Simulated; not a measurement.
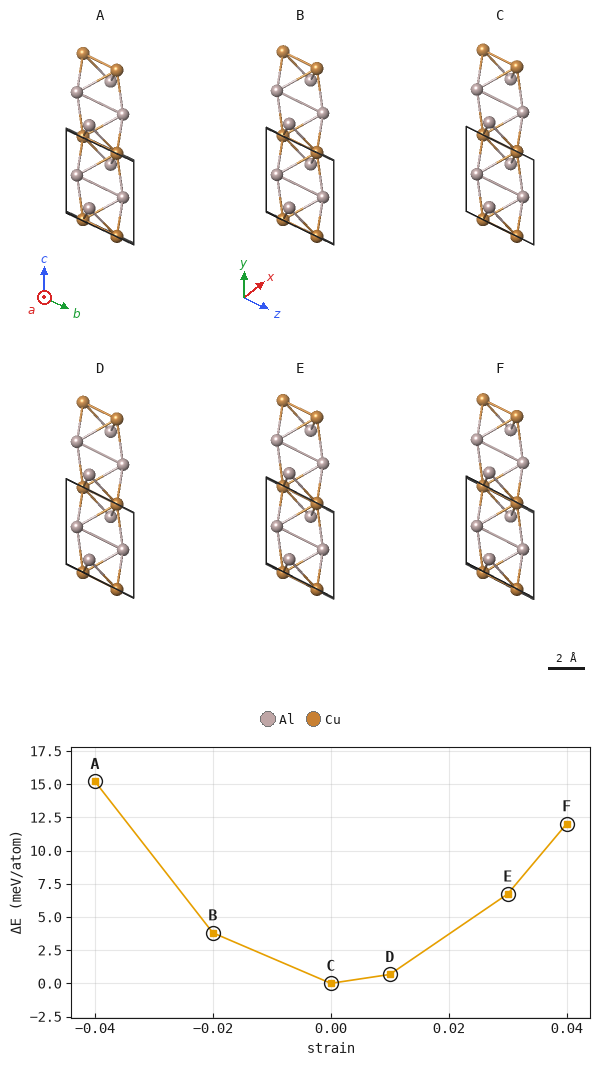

Energy scan for crystalline Al$_{2}$Cu (I4/mcm), in which the cell is strained along y alone, with the atoms kept at their fractional coordinates. x, y and z are the Cartesian axes of the input. The lettered frames are marked on the plot. A ball-and-stick model of the cell of the calculation, repeated 1 × 1 × 2 with one cell outlined, seen along the a axis.

These are results of an electronic-structure code, DFT PBE, scalar-relativistic, plane waves, PAW, not measurements. Settings: plane-wave cutoff 420 eV; k-point mesh 12 × 12 × 12; occupations gaussian; smearing width 0.15 eV; no spin polarisation. Energies (free energies at the smearing named) are counted from the relaxed crystal.

What does the scan show?

Answer. Of the computed points the lowest is at the strain 0.00, 0.0 meV/atom. The curvature at zero strain, (1/V) d²E/dε², is about 180 GPa; it is C₂₂ with clamped ions. The distortion takes the space group from I4/mcm to Ibam. At the strain −0.04 the cell of the drawing goes a 4.927 → 4.854 Å, b 4.927 → 4.854 Å, c 4.927 → 4.854 Å, α 104.2° → 102.9°, β 104.2° → 106.5°, γ 120.6° → 119.6°.

Cost: 6 of the runs behind this (PBE single point; inputs of 6 atoms) took 32 to 79 s of wall time each (median 58 s), on one thread of AMD EPYC 7R43 (Zen 3). Launch command: `dft run input.yaml --threads 1 --pin off --max-ram 2560MiB --backend cpu --events-out ev --progress --plain --runs-dir out`. The hosts were shared, and the program was a development build.
